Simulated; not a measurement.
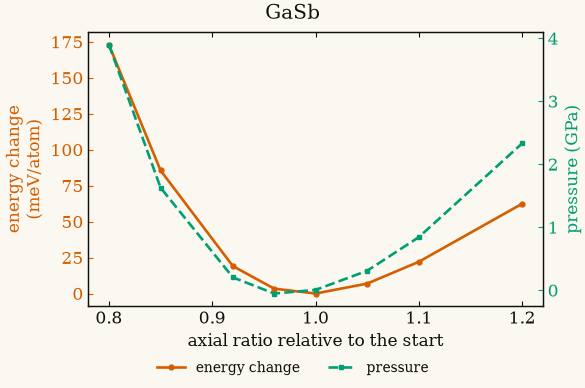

Method: deformation of a crystal at fixed volume, lengths along the axis scaled against those across it, fractional coordinates fixed, by plane-wave density functional theory with PAW datasets, free energies less that of the undisturbed cell, pressure positive in compression; scalar-relativistic. Level: PBE, no spin polarisation.

| setting | value |
| --- | --- |
| wave cutoff | 420 eV |
| k mesh | 24×24×24 |
| occupations | Gaussian |
| smearing width | 0.15 eV |
| k shift | (0, 0, 0) (mesh steps) |
| start | relaxed |
| path | tetragonal |
| axis direction | (0, 0, 1) (Cartesian unit vector) |

Starting cell:
```
CELL_PARAMETERS angstrom
-2.76573 2.76573 1.58109
2.76573 -2.76573 1.58109
2.76573 2.76573 -1.58109
ATOMIC_POSITIONS crystal
Ga 0.25000 0.75000 0.50000
Sb 0.00000 0.00000 0.00000
```

Energy change and pressure against relative axial ratio for GaSb, space group I-4m2 (No. 119).

The energy change is 173 meV/atom at relative axial ratio 0.80 and 62 meV/atom at 1.20; the lowest computed point is at relative axial ratio 1.00 (0 meV/atom). The pressure goes from 3.897 GPa at relative axial ratio 0.80 to 2.331 GPa at 1.20, not monotonically, with a low of −0.052 GPa at 0.96.

Note: the atomic fractions, and in a volume scan the shape, are frozen while scaling, which makes layered, chain and framework solids too stiff.

Cost: 8 of the runs behind this (PBE single point; inputs of 2 atoms) took 36 to 56 s of wall time each (median 38 s), on one thread of Intel Xeon 6975P-C (Granite Rapids). Launch command: `dft run input.yaml --threads 1 --pin off --max-ram 2560MiB --backend cpu --events-out ev --progress --plain --runs-dir out`. The hosts were shared, so the times are rough. The program was a development build.
